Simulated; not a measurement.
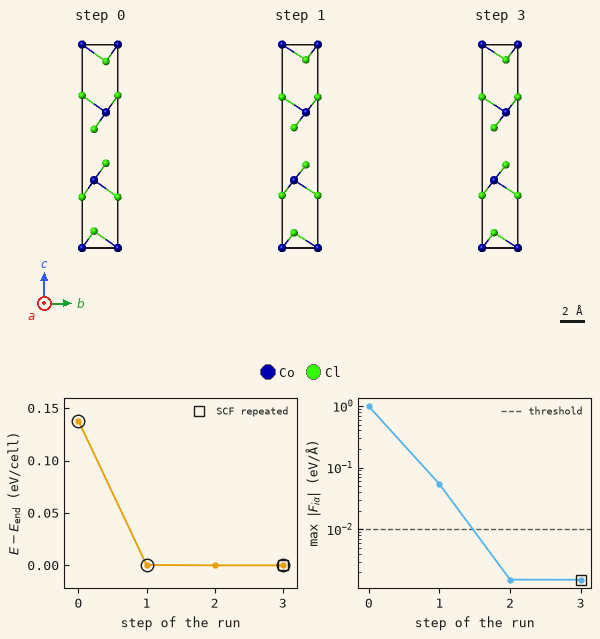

Frames of a relaxation of crystalline CoCl2 (set up in R-3m), marked on the history of the run. The picture is a ball-and-stick view of the conventional cell (3 times the calculation's cell), seen along the a axis. Lengths and directions refer to the drawn axes.

Case: the database's cell, atoms relaxed.

Theory: DFT PBE+D3(BJ), scalar-relativistic, plane waves, PAW. Settings: plane-wave cutoff 420 eV; k-point mesh 12 × 12 × 12; occupations gaussian; smearing width 0.02 eV; collinear spin; atoms relaxed in a fixed cell; force threshold 0.01 eV/Å; at most 40 steps.

> What happens along the run?

The energy falls by 0.138 eV per cell of the calculation in 2 accepted moves (3 points after the start). The largest force component goes from 0.98 to 0.0015 eV/Å. 1 step only repeated the SCF at the same geometry. The largest moves, 0.14 Å, are those of Cl atoms. Co stays in place. The cell stays as it was. Some distances before and after: Cl–Co 2.509 → 2.433 Å. Bond angles that change, for instance: Cl–Co–Cl 89.9° → 93.5°, Cl–Co–Cl 90.1° → 86.5°, Co–Cl–Co 89.9° → 93.5°. The space group stays R-3m (No. 166). From step 0 to 1: Cl atoms move most (0.14 Å), energy −0.138 eV per cell of the calculation. From step 1 to 3: energy −0.4 meV per cell of the calculation.

Cost: the PBE+D3(BJ) relaxation behind this (3 atoms in its input) needed 1.8 min of wall time on one thread of Arm Neoverse V2. Launch command: `dft run input.yaml --threads 1 --pin off --max-ram 2560MiB --backend cpu --events-out ev --progress --plain --runs-dir out`. The host was shared with other jobs. The program was a development build.
